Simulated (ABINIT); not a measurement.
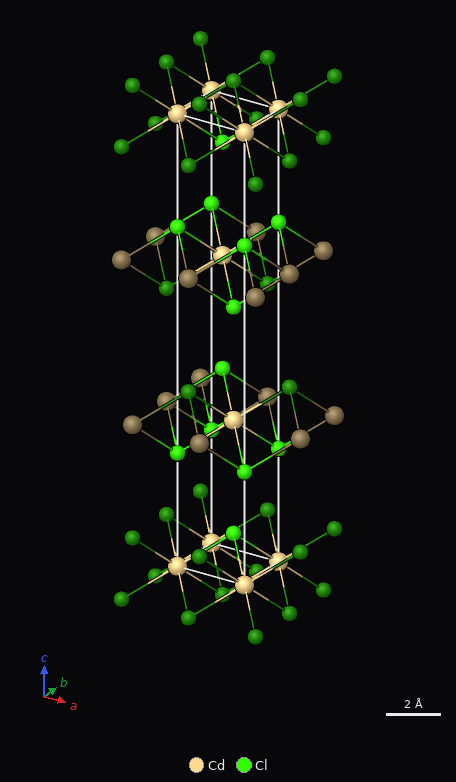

Figure 1. The structure (ball-and-stick view of the cell 3 times as large as that of the calculation, set on its symmetry axes, seen slightly off an axis; neighbours outside the cell are drawn fainter). An atom can appear more than once, as a periodic image.

## Band-structure run of CdCl2 (part 1 of 3)

System: CdCl2 (R-3m, 3 atoms in the cell).
Method: Kohn-Sham DFT of a periodic cell, TB-mBJ, HGH LDA, no spin polarisation (ABINIT 10.8.3).

The structure derives from an entry of the Crystallography Open Database.

## Input
```
# Datasets: ground state, then fixed potential
ndtset 2

# Pseudopotentials
pp_dirpath "./"
pseudos "Cd.hgh, Cl.hgh"

# Structure
acell 11.7730443108 11.7730443108 11.7730443108
rprim
     0.3089874372     0.1783939801     0.9341853946
    -0.3089874372     0.1783939801     0.9341853946
     0.0000000000    -0.3567879601     0.9341853946
ntypat 2
znucl 48 17
natom 3
typat 1 2 2
xred
     0.0000000000     0.0000000000     0.0000000000
     0.7500000000     0.7500000000     0.7500000000
     0.2500000000     0.2500000000     0.2500000000

# Plane-wave basis
ecut 46.0

# Exchange and correlation
ixc -208012
usekden 1

# Bands and occupations
occopt 3
tsmear 0.00183747

# SCF cycle
nstep 100
diemix 0.3
optforces 0
optstress 0

# Output
iomode 3
prtwf 0
prteig 0
prtebands 0
prtden1 1
prtkden1 1

# Dataset 1
kptopt1 1
ngkpt1 7 7 7
nshiftk1 1
shiftk1 0.0 0.0 0.0
nband1 12
tolvrs1 1.0e-9

# Dataset 2: bands along G-L-B1
iscf2 -2
getden2 1
getkden2 1
nband2 18
nbdbuf2 4
tolwfr2 1.0e-11
kptopt2 -2
ndivsm2 8
prteig2 1
kptbounds2
     0.0000000000     0.0000000000     0.0000000000
     0.5000000000     0.0000000000     0.0000000000
     0.5000000000     0.1909776757    -0.1909776757
```

Run on 4 threads of Intel Xeon (Sapphire Rapids), 32 GiB of memory available, shared host.

Launched with:
```bash
mpirun --bind-to none -np 4 abinit run.abi > log 2>&1
```

## Log
```
.Version 10.8.3 of ABINIT
 DATASET    1 : space group R-3 m (#166); Bravais hR (rhombohedral)
================================================================================
 Values of the parameters that define the memory need for DATASET  1.
     intxc =       0    ionmov =       0      iscf =       7    lmnmax =       6
     lnmax =       6     mgfft =      72  mpssoang =       3    mqgrid =    3001
     natom =       3  nloc_mem =       1    nspden =       1   nspinor =       1
    nsppol =       1      nsym =      12    n1xccc =       0    ntypat =       2
    occopt =       3   xclevel =       2
       mpw =        7546          nfft =      373248          nkpt =          44
================================================================================
================================================================================

 DATASET    2 : space group R-3 m (#166); Bravais hR (rhombohedral)
================================================================================
 Values of the parameters that define the memory need for DATASET  2.
     intxc =       0    ionmov =       0      iscf =      -2    lmnmax =       6
     lnmax =       6     mgfft =      72  mpssoang =       3    mqgrid =    3001
     natom =       3  nloc_mem =       1    nspden =       1   nspinor =       1
    nsppol =       1      nsym =      12    n1xccc =       0    ntypat =       2
    occopt =       3   xclevel =       2
       mpw =        7538          nfft =      373248          nkpt =          21
================================================================================
================================================================================

--------------------------------------------------------------------------------
------------- Echo of variables that govern the present computation ------------
--------------------------------------------------------------------------------
 -outvars: echo values of preprocessed input variables --------
            acell      1.1773044311E+01  1.1773044311E+01  1.1773044311E+01 Bohr
              amu      1.12411000E+02  3.54527000E+01
           diemix      3.00000000E-01
             ecut      4.60000000E+01 Hartree
           getden1          0
           getden2          1
          getkden1          0
          getkden2          1
             iscf1          7
             iscf2         -2
              ixc     -208012
           jdtset        1    2
           kptopt1          1
           kptopt2         -2
         kptrlatt        7    0    0      0    7    0      0    0    7
          kptrlen1     5.09281191E+01
          kptrlen2     3.00000000E+01
            natom           3
            nband1         12
            nband2         18
           nbdbuf1          0
           nbdbuf2          4
           ndtset           2
           ndivsm1          0
           ndivsm2          8
            ngfft          72      72      72
             nkpt1         44
             nkpt2         21
            nstep         100
             nsym          12
           ntypat           2
           occopt           3
        optforces           0
        optstress           0
        prtebands           0
           prteig1          0
           prteig2          1
          prtkden           1
            prtwf           0
            rprim      3.0898743720E-01  1.7839398010E-01  9.3418539460E-01
                      -3.0898743720E-01  1.7839398010E-01  9.3418539460E-01
                       0.0000000000E+00 -3.5678796010E-01  9.3418539460E-01
           shiftk1     0.00000000E+00  0.00000000E+00  0.00000000E+00
           shiftk2     5.00000000E-01  5.00000000E-01  5.00000000E-01
          spgroup         166
           tolvrs1     1.00000000E-09
           tolvrs2     0.00000000E+00
           tolwfr1     0.00000000E+00
           tolwfr2     1.00000000E-11
           tsmear      1.83747000E-03 Hartree
            typat      1  2  2
          usekden           1
           xangst      0.0000000000E+00  0.0000000000E+00  0.0000000000E+00
                       3.1503631885E-16  4.6725204754E-10  1.3094999991E+01
                       1.0641978611E-17  1.5575068055E-10  4.3649999970E+00
            xcart      0.0000000000E+00  0.0000000000E+00  0.0000000000E+00
                       5.9533236234E-16  8.8297840161E-10  2.4745963602E+01
                       2.0110425012E-17  2.9432613016E-10  8.2486545338E+00
             xred      0.0000000000E+00  0.0000000000E+00  0.0000000000E+00
                       7.5000000000E-01  7.5000000000E-01  7.5000000000E-01
                       2.5000000000E-01  2.5000000000E-01  2.5000000000E-01
            znucl       48.00000   17.00000

================================================================================

 chkinp: Checking input parameters for consistency, jdtset=   1.

 chkinp: Checking input parameters for consistency, jdtset=   2.

================================================================================
== DATASET  1 ==================================================================

--- !DatasetInfo
iteration_state: {dtset: 1, }
dimensions: {natom: 3, nkpt: 44, mband: 12, nsppol: 1, nspinor: 1, nspden: 1, mpw: 7546, }
cutoff_energies: {ecut:  46.0, pawecutdg:  -1.0, }
electrons: {nelect:   1.60000000E+01, charge:   0.00000000E+00, occopt:   3.00000000E+00, tsmear:   1.83747000E-03, }
meta: {optdriver: 0, ionmov: 0, optcell: 0, iscf: 7, paral_kgb: 0, }
...

 Real(R)+Recip(G) space primitive vectors, cartesian coordinates (Bohr,Bohr^-1):
 R(1)=  3.6377228  2.1002402 10.9982060  G(1)=  0.1374486  0.0793560  0.0303080
 R(2)= -3.6377228  2.1002402 10.9982060  G(2)= -0.1374486  0.0793560  0.0303080
 R(3)=  0.0000000 -4.2004805 10.9982060  G(3)=  0.0000000 -0.1587120  0.0303080
 Unit cell volume ucvol=  5.0416382E+02 bohr^3
 Angles (23,13,12)=  3.59964387E+01  3.59964387E+01  3.59964387E+01 degrees

 getcut: wavevector=  0.0000  0.0000  0.0000  ngfft=  72  72  72
         ecut(hartree)=     46.000   => boxcut(ratio)=   2.00314

--- Pseudopotential description ------------------------------------------------
- pspini: atom type   1  psp file is ./Cd.hgh
    3    1    2    0      2001   0.00000      pspcod,pspxc,lmax,lloc,mmax,r2well

 pspatm : COMMENT -
  the projectors are not normalized,
  so that the KB energies are not consistent with
  definition in PRB44, 8503 (1991).
  However, this does not influence the results obtained hereafter.

- pspini: atom type   2  psp file is ./Cl.hgh
    3    1    1    0      2001   0.00000      pspcod,pspxc,lmax,lloc,mmax,r2well

 pspatm : COMMENT -
  the projectors are not normalized,
  so that the KB energies are not consistent with
  definition in PRB44, 8503 (1991).
  However, this does not influence the results obtained hereafter.

  -3.38649761E+01                                ecore*ucvol(ha*bohr**3)
--------------------------------------------------------------------------------

================================================================================

--- !BeginCycle
iteration_state: {dtset: 1, }
solver: {iscf: 7, nstep: 100, nline: 4, wfoptalg: 0, }
tolerances: {tolvrs: 1.00E-09, }
...

     iter   Etot(hartree)      deltaE(h)  residm     vres2
 ETOT  1  -25.178105585097    -2.518E+01 3.893E-02 5.238E+03
 ETOT  2  -25.378486362299    -2.004E-01 2.694E-03 6.940E+03
 ETOT  3  -25.376415851142     2.071E-03 6.317E-04 7.075E+03
 ETOT  4  -25.490542731156    -1.141E-01 9.149E-04 2.753E+03
 ETOT  5  -25.596363460183    -1.058E-01 9.699E-04 2.030E+02
 ETOT  6  -25.598793496344    -2.430E-03 5.741E-04 1.161E+02
 ETOT  7  -25.597655425405     1.138E-03 3.533E-04 1.084E+02
 ETOT  8  -25.569080619688     2.857E-02 1.650E-04 2.295E+01
 ETOT  9  -25.569361882772    -2.813E-04 1.388E-04 2.312E+01
 ETOT 10  -25.569733300760    -3.714E-04 1.640E-04 3.820E+01
 ETOT 11  -25.568950141847     7.832E-04 1.825E-04 1.015E+01
 ETOT 12  -25.570527560759    -1.577E-03 1.421E-04 8.012E+00
 ETOT 13  -25.569488900080     1.039E-03 1.502E-04 4.819E+00
 ETOT 14  -25.569385018676     1.039E-04 8.086E-05 4.168E-01
 ETOT 15  -25.569451118340    -6.610E-05 8.697E-05 1.595E-02
 ETOT 16  -25.569442782614     8.336E-06 3.931E-05 2.393E-02
 ETOT 17  -25.569495372928    -5.259E-05 4.481E-05 3.147E-03
 ETOT 18  -25.569521154526    -2.578E-05 1.754E-05 5.029E-04
 ETOT 19  -25.569543205408    -2.205E-05 3.096E-05 1.830E-04
 ETOT 20  -25.569584070879    -4.087E-05 7.572E-06 2.107E-05
 ETOT 21  -25.569588116824    -4.046E-06 2.020E-05 8.747E-06
 ETOT 22  -25.569589299518    -1.183E-06 3.206E-06 4.336E-06
 ETOT 23  -25.569586489520     2.810E-06 1.326E-05 2.090E-06
 ETOT 24  -25.569586892656    -4.031E-07 2.053E-06 5.932E-07
 ETOT 25  -25.569586238138     6.545E-07 8.349E-06 4.856E-08
 ETOT 26  -25.569586119468     1.187E-07 1.294E-06 2.224E-08
 ETOT 27  -25.569586269727    -1.503E-07 5.202E-06 1.495E-08
 ETOT 28  -25.569586352142    -8.242E-08 8.123E-07 2.363E-09
 ETOT 29  -25.569586401292    -4.915E-08 3.196E-06 5.847E-10

 At SCF step   29       vres2   =  5.85E-10 < tolvrs=  1.00E-09 =>converged.

Result for kinetic energy density :

--------------------------------------------------------------------------------
 Total kinetic energy density [Ha/Bohr^3]
)     Maximum=    5.7110E-01  at reduced coord.    0.6806    0.7500    0.7917
)     Minimum=    1.3985E-05  at reduced coord.    0.0000    0.0000    0.0000
   Integrated=    1.2254E+01
--------------------------------------------------------------------------------

--- !ResultsGS
iteration_state: {dtset: 1, }
comment   : Summary of ground state results
lattice_vectors:
- [  3.6377228,   2.1002402,  10.9982060, ]
- [ -3.6377228,   2.1002402,  10.9982060, ]
- [  0.0000000,  -4.2004805,  10.9982060, ]
lattice_lengths: [  11.77304,   11.77304,   11.77304, ]
lattice_angles: [ 35.996,  35.996,  35.996, ] # degrees, (23, 13, 12)
lattice_volume:   5.0416382E+02
convergence: {deltae: -4.915E-08, res2:  5.847E-10, residm:  3.196E-06, diffor:  0.000E+00, }
etotal    :  -2.55695864E+01
entropy   :   0.00000000E+00
fermie    :   9.83136253E-02
cartesian_stress_tensor: null
pressure_GPa: null
xred      :
- [  0.0000E+00,   0.0000E+00,   0.0000E+00, Cd]
- [  7.5000E-01,   7.5000E-01,   7.5000E-01, Cl]
- [  2.5000E-01,   2.5000E-01,   2.5000E-01, Cl]
cartesian_forces: null
force_length_stats: {min: null, max: null, mean: null, }
...

 Integrated electronic density in atomic spheres:
 ------------------------------------------------
 Atom  Sphere_radius  Integrated_density
    1        2.00000          0.19213304
    2        2.00000          5.22496263
    3        2.00000          5.22496263
================================================================================

 ----iterations are completed or convergence reached----

 Mean square residual over all n,k,spin=   73.866E-10; max=  31.955E-07
 reduced coordinates (array xred) for    3 atoms
       0.000000000000      0.000000000000      0.000000000000
       0.750000000000      0.750000000000      0.750000000000
       0.250000000000      0.250000000000      0.250000000000
 rms dE/dt=  0.0000E+00; max dE/dt=  0.0000E+00; dE/dt below (all hartree)
    1       0.000000000000      0.000000000000      0.000000000000
    2       0.000000000000      0.000000000000      0.000000000000
    3       0.000000000000      0.000000000000      0.000000000000

 cartesian coordinates (angstrom) at end:
    1      0.00000000000000     0.00000000000000     0.00000000000000
    2      0.00000000000000     0.00000000046725    13.09499999088521
    3      0.00000000000000     0.00000000015575     4.36499999696174
 length scales= 11.773044310800 11.773044310800 11.773044310800 bohr
              =  6.230026748000  6.230026748000  6.230026748000 angstroms
 Fermi (or HOMO) energy (hartree) =   0.09831   Average Vxc (hartree)=  -0.21814
 Eigenvalues (hartree) for nkpt=  44  k points:
 kpt#   1, nband= 12, wtk=  0.00292, kpt=  0.0000  0.0000  0.0000 (reduced coord)
  -0.48307   -0.46070   -0.08521   -0.00570   -0.00570   -0.00517   -0.00517    0.00970
   0.21824    0.31142    0.39647    0.39647
      occupation numbers for kpt#   1
   2.00000    2.00000    2.00000    2.00000    2.00000    2.00000    2.00000    2.00000
   0.00000    0.00000    0.00000    0.00000
 prteigrs : prtvol=0 or 1, do not print more k-points.

--- !EnergyTerms
iteration_state     : {dtset: 1, }
comment             : Components of total free energy in Hartree
kinetic             :  1.22536959358505E+01
hartree             :  6.72069895839103E+00
xc                  : -8.34981665134542E-01
Ewald energy        : -2.45727713781545E+01
psp_core            : -6.71705797842640E-02
local_psp           : -2.49256798090053E+01
non_local_psp       :  5.85662213654470E+00
internal            : -2.55695864012924E+01
'-kT*entropy'       :  1.25294870812290E-15
total_energy        : -2.55695864012924E+01
total_energy_eV     : -6.95783891715551E+02
band_energy         : -2.26532502716436E+00
...

================================================================================
== DATASET  2 ==================================================================

--- !DatasetInfo
iteration_state: {dtset: 2, }
dimensions: {natom: 3, nkpt: 21, mband: 18, nsppol: 1, nspinor: 1, nspden: 1, mpw: 7538, }
cutoff_energies: {ecut:  46.0, pawecutdg:  -1.0, }
electrons: {nelect:   1.60000000E+01, charge:   0.00000000E+00, occopt:   3.00000000E+00, tsmear:   1.83747000E-03, }
meta: {optdriver: 0, ionmov: 0, optcell: 0, iscf: -2, paral_kgb: 0, }
...

 mkfilename : getden/=0, take file _DEN from output of DATASET   1.

 mkfilename : getkden/=0, take file _KDEN from output of DATASET   1.

 Real(R)+Recip(G) space primitive vectors, cartesian coordinates (Bohr,Bohr^-1):
 R(1)=  3.6377228  2.1002402 10.9982060  G(1)=  0.1374486  0.0793560  0.0303080
 R(2)= -3.6377228  2.1002402 10.9982060  G(2)= -0.1374486  0.0793560  0.0303080
 R(3)=  0.0000000 -4.2004805 10.9982060  G(3)=  0.0000000 -0.1587120  0.0303080
 Unit cell volume ucvol=  5.0416382E+02 bohr^3
 Angles (23,13,12)=  3.59964387E+01  3.59964387E+01  3.59964387E+01 degrees

 getcut: wavevector=  0.0000  0.0000  0.0000  ngfft=  72  72  72
         ecut(hartree)=     46.000   => boxcut(ratio)=   2.00314
--------------------------------------------------------------------------------
```

The TB-mBJ band structure behind this (3 atoms in its input) took 11 min (wall time) on 4 MPI ranks of Intel Xeon Platinum 8488C (Sapphire Rapids). The machine was shared with other jobs.
